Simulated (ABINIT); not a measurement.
Geometry relaxation, with input and output: TiSi (part 3 of 3)

Continued. System: TiSi (Amm2, 2 atoms in the cell). Method: Kohn-Sham DFT of a periodic cell, PBE with D2, JTH PAW PBE v2.0, no spin polarisation (ABINIT 10.8.3); cutoff 408.17 eV, 7×10×10 k-mesh, fermi-dirac of 0.05 eV. The structure derives from a Materials Project entry.

Geometry of the input (Å; fractional positions):
```
3.7989  0.0000  0.0000
0.0000  1.8067  2.1395
0.0000  -1.8067  2.1395
Ti 0.0000  0.0448  0.0448
Si 0.5000  0.5567  0.5567
```

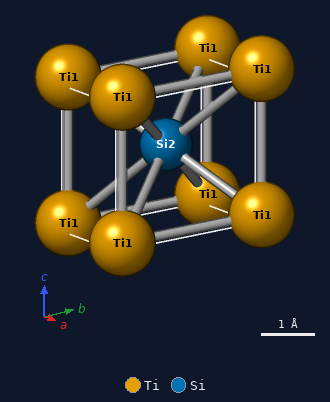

The geometry at step 3 of the log (ball-and-stick view of the cell of the calculation, seen slightly off an axis; atoms are numbered from 1 in the order of the input).

The program's output, continued
```
--- !ResultsGS
iteration_state: {dtset: 1, itime: 5, icycle: 1, }
comment   : Summary of ground state results
lattice_vectors:
- [  7.1526518,   0.0000000,   0.0000000, ]
- [  0.0000000,   3.3910361,   4.0013481, ]
- [  0.0000000,  -3.3910361,   4.0013481, ]
lattice_lengths: [   7.15265,    5.24499,    5.24499, ]
lattice_angles: [ 80.561,  90.000,  90.000, ] # degrees, (23, 13, 12)
lattice_volume:   1.9410460E+02
convergence: {deltae: -3.994E-08, res2:  2.600E-10, residm:  4.599E-04, diffor: null, }
etotal    :  -6.26958916E+01
entropy   :   0.00000000E+00
fermie    :   3.49221406E-01
cartesian_stress_tensor: # hartree/bohr^3
- [ -1.98879322E-06,   0.00000000E+00,   0.00000000E+00, ]
- [  0.00000000E+00,  -8.33144330E-07,   0.00000000E+00, ]
- [  0.00000000E+00,   0.00000000E+00,  -2.58107274E-06, ]
pressure_GPa:   5.2987E-02
xred      :
- [  0.0000E+00,   5.0749E-02,   5.0749E-02, Ti]
- [  5.0000E-01,   5.5075E-01,   5.5075E-01, Si]
cartesian_forces: # hartree/bohr
- [ -0.00000000E+00,   3.18063682E-21,   2.34583114E-05, ]
- [ -0.00000000E+00,  -3.18063682E-21,  -2.34583114E-05, ]
force_length_stats: {min:   2.34583114E-05, max:   2.34583114E-05, mean:   2.34583114E-05, }
...

 Integrated electronic density in atomic spheres:
 ------------------------------------------------
 Atom  Sphere_radius  Integrated_density
    1        2.30803         10.30613022
    2        1.90945          1.52537560

---OUTPUT-----------------------------------------------------------------------

 Cartesian coordinates (xcart) [bohr]
  0.00000000000000E+00 -4.29142135725861E-17  4.06128407009053E-01
  3.57632591537776E+00 -4.35505321698080E-16  4.40749339224888E+00
 Reduced coordinates (xred)
  0.00000000000000E+00  5.07489468436437E-02  5.07489468436437E-02
  5.00000000000000E-01  5.50751053156356E-01  5.50751053156356E-01
 Cartesian forces (fcart) [Ha/bohr]; max,rms= 2.34583E-05 1.35437E-05 (free atoms)
 -0.00000000000000E+00  3.18063681682307E-21  2.34583114234655E-05
 -0.00000000000000E+00 -3.18063681682307E-21 -2.34583114234655E-05
 Gradient of E wrt nuclear positions in reduced coordinates (gred)
 -0.00000000000000E+00 -9.38648705251661E-05 -9.38648705251661E-05
  0.00000000000000E+00  9.38648705251661E-05  9.38648705251661E-05
 Scale of Primitive Cell (acell) [bohr]
  7.15265183075552E+00  5.24498928536419E+00  5.24498928536419E+00
 Real space primitive translations (rprimd) [bohr]
  7.15265183075552E+00  0.00000000000000E+00  0.00000000000000E+00
  0.00000000000000E+00  3.39103608852243E+00  4.00134812905896E+00
  0.00000000000000E+00 -3.39103608852243E+00  4.00134812905896E+00
 Unitary Cell Volume (ucvol) [Bohr^3]=  1.94104601366161E+02
 Angles (23,13,12)= [degrees]
  8.05607778268669E+01  9.00000000000000E+01  9.00000000000000E+01
 Lengths [Bohr]
  7.15265183075552E+00  5.24498928536419E+00  5.24498928536419E+00
 Stress tensor in cartesian coordinates (strten) [Ha/bohr^3]
 -1.98879321702469E-06  0.00000000000000E+00  0.00000000000000E+00
  0.00000000000000E+00 -8.33144329919974E-07  0.00000000000000E+00
  0.00000000000000E+00  0.00000000000000E+00 -2.58107274109069E-06
 Total energy (etotal) [Ha]= -6.26958916243081E+01

 Difference of energy with previous step (new-old):
           Absolute (Ha)=-1.56082E-05
           Relative     =-2.48951E-07

--- Iteration: ( 6/60) Internal Cycle: (1/1)
--------------------------------------------------------------------------------

---SELF-CONSISTENT-FIELD CONVERGENCE--------------------------------------------

--- !BeginCycle
iteration_state: {dtset: 1, itime: 6, icycle: 1, }
solver: {iscf: 17, nstep: 100, nline: 4, wfoptalg: 10, }
tolerances: {tolvrs: 1.00E-09, }
...

     iter   Etot(hartree)      deltaE(h)  residm     nres2
 ETOT  1  -62.695894744272    -6.270E+01 2.254E+00 1.236E-03
 ETOT  2  -62.695894276659     4.676E-07 7.450E-02 7.510E-04
 ETOT  3  -62.695891565379     2.711E-06 8.008E-03 3.279E-05
 ETOT  4  -62.695891589561    -2.418E-08 8.384E-04 1.391E-06
 ETOT  5  -62.695891602256    -1.270E-08 1.051E-04 1.280E-07
 ETOT  6  -62.695891608314    -6.058E-09 1.061E-04 1.443E-08
 ETOT  7  -62.695891611469    -3.155E-09 6.672E-05 2.528E-09
 ETOT  8  -62.695891613311    -1.843E-09 8.842E-05 3.812E-10

 At SCF step    8       nres2   =  3.81E-10 < tolvrs=  1.00E-09 =>converged.

 Cartesian components of stress tensor (hartree/bohr^3)
  sigma(1 1)=  3.53547309E-07  sigma(3 2)=  0.00000000E+00
  sigma(2 2)= -1.01314842E-06  sigma(3 1)=  0.00000000E+00
  sigma(3 3)=  2.40933535E-07  sigma(2 1)=  0.00000000E+00

--- !ResultsGS
iteration_state: {dtset: 1, itime: 6, icycle: 1, }
comment   : Summary of ground state results
lattice_vectors:
- [  7.1541650,   0.0000000,   0.0000000, ]
- [  0.0000000,   3.3900210,   4.0037965, ]
- [  0.0000000,  -3.3900210,   4.0037965, ]
lattice_lengths: [   7.15416,    5.24620,    5.24620, ]
lattice_angles: [ 80.509,  90.000,  90.000, ] # degrees, (23, 13, 12)
lattice_volume:   1.9420630E+02
convergence: {deltae: -1.843E-09, res2:  3.812E-10, residm:  8.842E-05, diffor: null, }
etotal    :  -6.26958916E+01
entropy   :   0.00000000E+00
fermie    :   3.48955115E-01
cartesian_stress_tensor: # hartree/bohr^3
- [  3.53547309E-07,   0.00000000E+00,   0.00000000E+00, ]
- [  0.00000000E+00,  -1.01314842E-06,   0.00000000E+00, ]
- [  0.00000000E+00,   0.00000000E+00,   2.40933535E-07, ]
pressure_GPa:   4.1059E-03
xred      :
- [  0.0000E+00,   5.0976E-02,   5.0976E-02, Ti]
- [  5.0000E-01,   5.5052E-01,   5.5052E-01, Si]
cartesian_forces: # hartree/bohr
- [ -0.00000000E+00,   1.93401704E-22,  -1.57235332E-05, ]
- [ -0.00000000E+00,  -1.93401704E-22,   1.57235332E-05, ]
force_length_stats: {min:   1.57235332E-05, max:   1.57235332E-05, mean:   1.57235332E-05, }
...

 Integrated electronic density in atomic spheres:
 ------------------------------------------------
 Atom  Sphere_radius  Integrated_density
    1        2.30803         10.30692680
    2        1.90945          1.52696430

---OUTPUT-----------------------------------------------------------------------

 Cartesian coordinates (xcart) [bohr]
  0.00000000000000E+00  6.02602009261765E-18  4.08198915436643E-01
  3.57708247874795E+00  8.96252839577074E-17  4.40836824008486E+00
 Reduced coordinates (xred)
  0.00000000000000E+00  5.09764817363075E-02  5.09764817363075E-02
  5.00000000000000E-01  5.50523518263693E-01  5.50523518263693E-01
 Cartesian forces (fcart) [Ha/bohr]; max,rms= 1.57235E-05 9.07799E-06 (free atoms)
 -0.00000000000000E+00  1.93401703795390E-22 -1.57235332034756E-05
 -0.00000000000000E+00 -1.93401703795390E-22  1.57235332034756E-05
 Gradient of E wrt nuclear positions in reduced coordinates (gred)
 -0.00000000000000E+00  6.29538267636013E-05  6.29538267636013E-05
 -0.00000000000000E+00 -6.29538267636013E-05 -6.29538267636013E-05
 Scale of Primitive Cell (acell) [bohr]
  7.15416495749590E+00  5.24620132470498E+00  5.24620132470498E+00
 Real space primitive translations (rprimd) [bohr]
  7.15416495749590E+00  0.00000000000000E+00  0.00000000000000E+00
  0.00000000000000E+00  3.39002096632114E+00  4.00379647175520E+00
  0.00000000000000E+00 -3.39002096632114E+00  4.00379647175520E+00
 Unitary Cell Volume (ucvol) [Bohr^3]=  1.94206303525973E+02
 Angles (23,13,12)= [degrees]
  8.05092867745950E+01  9.00000000000000E+01  9.00000000000000E+01
 Lengths [Bohr]
  7.15416495749590E+00  5.24620132470498E+00  5.24620132470498E+00
 Stress tensor in cartesian coordinates (strten) [Ha/bohr^3]
  3.53547309031241E-07  0.00000000000000E+00  0.00000000000000E+00
  0.00000000000000E+00 -1.01314842095024E-06  0.00000000000000E+00
  0.00000000000000E+00  0.00000000000000E+00  2.40933535065532E-07
 Total energy (etotal) [Ha]= -6.26958916133115E+01

 Difference of energy with previous step (new-old):
           Absolute (Ha)= 1.09966E-08
           Relative     = 1.75396E-10

 At Broyd/MD step   6, gradients are converged :
  max grad (force/stress) = 1.0131E-04 < tolmxf= 2.0000E-04 ha/bohr (free atoms)

================================================================================

 ----iterations are completed or convergence reached----

 Mean square residual over all n,k,spin=   12.575E-08; max=  88.425E-06
 reduced coordinates (array xred) for    2 atoms
       0.000000000000      0.050976481736      0.050976481736
       0.500000000000      0.550523518264      0.550523518264
 rms dE/dt=  5.9609E-05; max dE/dt=  2.5986E-05; dE/dt below (all hartree)
    1       0.000000000000      0.000025985866      0.000025985866
    2       0.000000000000     -0.000099921787     -0.000099921787

 cartesian coordinates (angstrom) at end:
    1      0.00000000000000     0.00000000000000     0.21600956341785
    2      1.89291052798966     0.00000000000000     2.33280800833887

 cartesian forces (hartree/bohr) at end:
    1     -0.00000000000000     0.00000000000000    -0.00001572353320
    2     -0.00000000000000    -0.00000000000000     0.00001572353320
 frms,max,avg= 9.0779861E-06 1.5723533E-05   0.000E+00  0.000E+00  9.233E-06 h/b

 cartesian forces (eV/Angstrom) at end:
    1     -0.00000000000000     0.00000000000000    -0.00080853658590
    2     -0.00000000000000    -0.00000000000000     0.00080853658590
 frms,max,avg= 4.6680882E-04 8.0853659E-04   0.000E+00  0.000E+00  4.748E-04 e/A
 length scales=  7.154164957496  5.246201324705  5.246201324705 bohr
              =  3.785821055979  2.776170182960  2.776170182960 angstroms
 Fermi (or HOMO) energy (hartree) =   0.34896   Average Vxc (hartree)=  -0.42517
 Eigenvalues (hartree) for nkpt= 124  k points:
 kpt#   1, nband= 12, wtk=  0.00143, kpt=  0.0000  0.0000  0.0000 (reduced coord)
  -1.73112   -0.86466   -0.84895   -0.84464   -0.08376    0.26098    0.28923    0.30949
   0.41235    0.43940    0.45811    0.54446
      occupation numbers for kpt#   1
   2.00000    2.00000    2.00000    2.00000    2.00000    2.00000    2.00000    2.00000
   0.00000    0.00000    0.00000    0.00000
 prteigrs : prtvol=0 or 1, do not print more k-points.

 Fermi (or HOMO) energy (eV) =   9.49555   Average Vxc (eV)= -11.56941
 Eigenvalues (   eV  ) for nkpt= 124  k points:
 kpt#   1, nband= 12, wtk=  0.00143, kpt=  0.0000  0.0000  0.0000 (reduced coord)
 -47.10631  -23.52864  -23.10118  -22.98371   -2.27917    7.10170    7.87027    8.42162
  11.22062   11.95658   12.46590   14.81557
 prteigrs : prtvol=0 or 1, do not print more k-points.

--- !EnergyTerms
iteration_state     : {dtset: 1, itime: 6, icycle: 1, }
comment             : Components of total free energy in Hartree
kinetic             :  9.42074692947346E+00
hartree             :  1.42830698791366E+01
xc                  : -5.70419814928526E+00
Ewald energy        : -4.52841044843383E+01
psp_core            :  2.49036701928185E+00
local_psp           : -3.95033078097918E+01
PAW spherical_terms :  1.62233445729281E+00
VdWaals_dft_d       : -2.04840331184208E-02
internal            : -6.26955761913491E+01
'-kT*entropy'       : -3.15885526844832E-04
total_energy        : -6.26958920768759E+01
total_energy_eV     : -1.70604213534021E+03
...

--- !EnergyTermsDC
iteration_state     : {dtset: 1, itime: 6, icycle: 1, }
comment             : '"Double-counting" decomposition of free energy'
band_energy         : -6.97384809210485E+00
Ewald energy        : -4.52841044843383E+01
psp_core            :  2.49036701928185E+00
xc_dc               : -1.45657524705497E+01
PAW spherical_terms :  1.65824633304486E+00
VdWaals_dft_d       : -2.04840331184208E-02
internal            : -6.26955757277846E+01
'-kT*entropy'       : -3.15885526844832E-04
total_energy_dc     : -6.26958916133115E+01
total_energy_dc_eV  : -1.70604212272598E+03
...

--- !EnergyTermsWithPAWCore
iteration_state     : {dtset: 1, itime: 6, icycle: 1, }
comment             : 'Components of total free energy, including PAW core contributions'
Total energy        : -1.14390509163478E+03
Total energy DC     : -1.14390509117121E+03
Total energy (eV)   : -3.11272432772182E+04
Total energy DC (eV): -3.11272432646039E+04
...

 rms coord change=  5.0137E-03   atom, delta coord (reduced):
     1        0.000000000000      0.006140481736      0.006140481736
     2        0.000000000000     -0.006140481736     -0.006140481736

 Cartesian components of stress tensor (hartree/bohr^3)
  sigma(1 1)=  3.53547309E-07  sigma(3 2)=  0.00000000E+00
  sigma(2 2)= -1.01314842E-06  sigma(3 1)=  0.00000000E+00
  sigma(3 3)=  2.40933535E-07  sigma(2 1)=  0.00000000E+00

-Cartesian components of stress tensor (GPa)         [Pressure=  4.1059E-03 GPa]
- sigma(1 1)=  1.04017209E-02  sigma(3 2)=  0.00000000E+00
- sigma(2 2)= -2.98078557E-02  sigma(3 1)=  0.00000000E+00
- sigma(3 3)=  7.08850933E-03  sigma(2 1)=  0.00000000E+00

== END DATASET(S) ==============================================================
================================================================================

 -outvars: echo values of variables after computation  --------
            acell      7.1541649575E+00  5.2462013247E+00  5.2462013247E+00 Bohr
           etotal     -6.2695891613E+01
            fcart     -0.0000000000E+00  1.9340170380E-22 -1.5723533203E-05
                      -0.0000000000E+00 -1.9340170380E-22  1.5723533203E-05
            rprim      1.0000000000E+00  0.0000000000E+00  0.0000000000E+00
                       0.0000000000E+00  6.4618583171E-01  7.6318010384E-01
                       0.0000000000E+00 -6.4618583171E-01  7.6318010384E-01
           strten      3.5354730903E-07 -1.0131484210E-06  2.4093353507E-07
                       0.0000000000E+00  0.0000000000E+00  0.0000000000E+00
           xangst      0.0000000000E+00  3.1888325033E-18  2.1600956342E-01
                       1.8929105280E+00  4.7427657759E-17  2.3328080083E+00
             xred      0.0000000000E+00  5.0976481736E-02  5.0976481736E-02
                       5.0000000000E-01  5.5052351826E-01  5.5052351826E-01
 Calculation completed.
```

Trajectory as extended XYZ (Å, eV, eV/Å), 6 frames, from step=0 to step=5
```
2
Lattice="3.7989 0.0000 0.0000 0.0000 1.8067 2.1395 0.0000 -1.8067 2.1395" Properties=species:S:1:pos:R:3:forces:R:3 step=0 energy=-1706.03684
Ti    0.0000    0.0000    0.1919    0.0000   0.0000   0.0262
Si    1.8995    0.0000    2.3819    0.0000   0.0000  -0.0262
2
Lattice="3.7895 0.0000 0.0000 0.0000 1.8018 2.1349 0.0000 -1.8018 2.1349" Properties=species:S:1:pos:R:3:forces:R:3 step=1 energy=-1706.03952
Ti    0.0000    0.0000    0.1918    0.0000   0.0000   0.0283
Si    1.8948    0.0000    2.3765    0.0000   0.0000  -0.0283
2
Lattice="3.7775 0.0000 0.0000 0.0000 1.7938 2.1256 0.0000 -1.7938 2.1256" Properties=species:S:1:pos:R:3:forces:R:3 step=2 energy=-1706.04146
Ti    0.0000    0.0000    0.1954    0.0000   0.0000   0.0262
Si    1.8888    0.0000    2.3616    0.0000   0.0000  -0.0262
2
Lattice="3.7792 0.0000 0.0000 0.0000 1.7933 2.1234 0.0000 -1.7933 2.1234" Properties=species:S:1:pos:R:3:forces:R:3 step=3 energy=-1706.04170
Ti    0.0000    0.0000    0.1991    0.0000   0.0000   0.0216
Si    1.8896    0.0000    2.3553    0.0000   0.0000  -0.0216
2
Lattice="3.7850 0.0000 0.0000 0.0000 1.7945 2.1174 0.0000 -1.7945 2.1174" Properties=species:S:1:pos:R:3:forces:R:3 step=4 energy=-1706.04212
Ti    0.0000    0.0000    0.2149    0.0000   0.0000   0.0012
Si    1.8925    0.0000    2.3323    0.0000   0.0000  -0.0012
2
Lattice="3.7858 0.0000 0.0000 0.0000 1.7939 2.1187 0.0000 -1.7939 2.1187" Properties=species:S:1:pos:R:3:forces:R:3 step=5 energy=-1706.04212
Ti    0.0000    0.0000    0.2160    0.0000   0.0000  -0.0008
Si    1.8929    0.0000    2.3328    0.0000   0.0000   0.0008
```

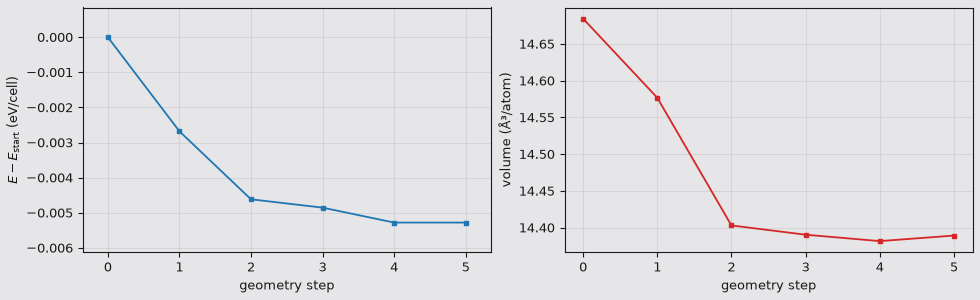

Progress of the relaxation, step by step (steps are counted from 0).

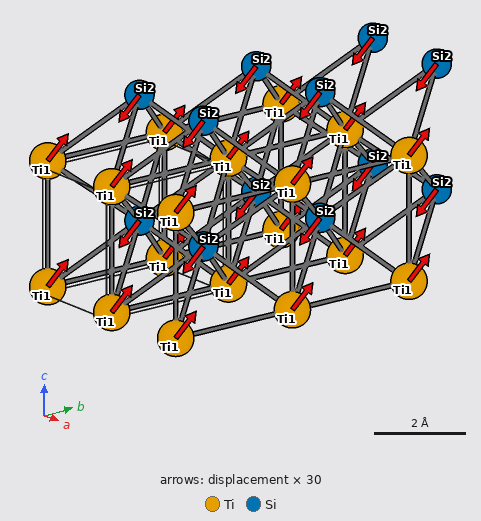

The starting structure with the displacements (without the part carried along by the change of the cell) as red arrows, magnified 30 times (ball-and-stick view of the cell of the calculation, repeated 2 × 3 × 2, seen slightly off an axis). Over 5 geometry steps the energy falls by 5.3 meV per cell of the calculation. Largest force component: 0.026 eV/Å at the start, 0.00081 eV/Å at the end. The largest moves relative to the cell, 0.026 Å, are those of Ti1 and Si2. Largest moves by element: Ti 0.026 Å, Si 0.026 Å. Cell: a 3.799 → 3.786 Å (−0.3 %), b = c 2.800 → 2.776 Å (−0.9 %), α 80.4° → 80.5°. Volume −2.0 %. Among the contacts that change: Ti1–Si2 2.899 → 2.840 Å, Ti1–Ti1 2.800 → 2.776 Å. The space group (tolerance 0.01 Å) goes from Amm2 (No. 38) to Cmmm (No. 65). (Atoms are counted from 1 in the order of the input.)

Cost: the PBE+D2 cell relaxation behind this (2 atoms in its input) took 3.4 min on one thread of Arm Neoverse V1. Launch command: `abinit run.abi > log 2>&1`. The host was shared with other jobs.
